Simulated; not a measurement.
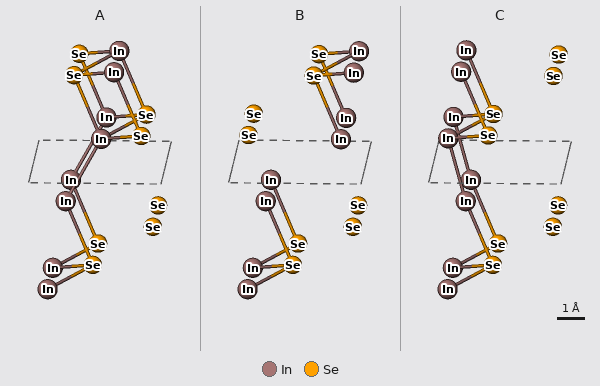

Frames of a one-coordinate scan of crystalline InSe (C2/m). Style: ball-and-stick. Shown: the layers on both sides of the dashed plane, from the side, nearly along that plane.

These are results of DFT r2SCAN, scalar-relativistic, plane waves, PAW, not measurements. Settings: plane-wave cutoff 500 eV; k-point mesh 5 × 7 × 3; occupations gaussian; smearing width 0.05 eV; no spin polarisation. Energies (free energies at the smearing named) are counted from the relaxed crystal.

Which coordinate changes from frame to frame?

The crystal above a cut along the (1 0 0) plane of the conventional cell (between a plane of In below and one of In above, 2.45 Å apart) is slid rigidly by fractions of an in-plane lattice vector 5.08 Å long (a generalised stacking fault). In the frames the slip is 0.00 (A), 0.30 (B), 0.60 (C). One cut stands in each cell, which starts 11.0 Å high; nothing is relaxed, and the dashed outline marks the cut. Their energies are 0 mJ/m², 990 mJ/m², 1138 mJ/m².

Limits of the set-up: without a dispersion correction the spacing of layers or molecules that only dispersion holds together is unreliable.

Time and hardware: 7 of the runs behind this (r2SCAN single point; inputs of 8 atoms) needed 37 to 45 s of wall time each (median 41 s), on 2 threads of Intel Xeon Platinum 8259CL (Skylake/Cascade Lake). The hosts were shared with other jobs. The program was a development build.
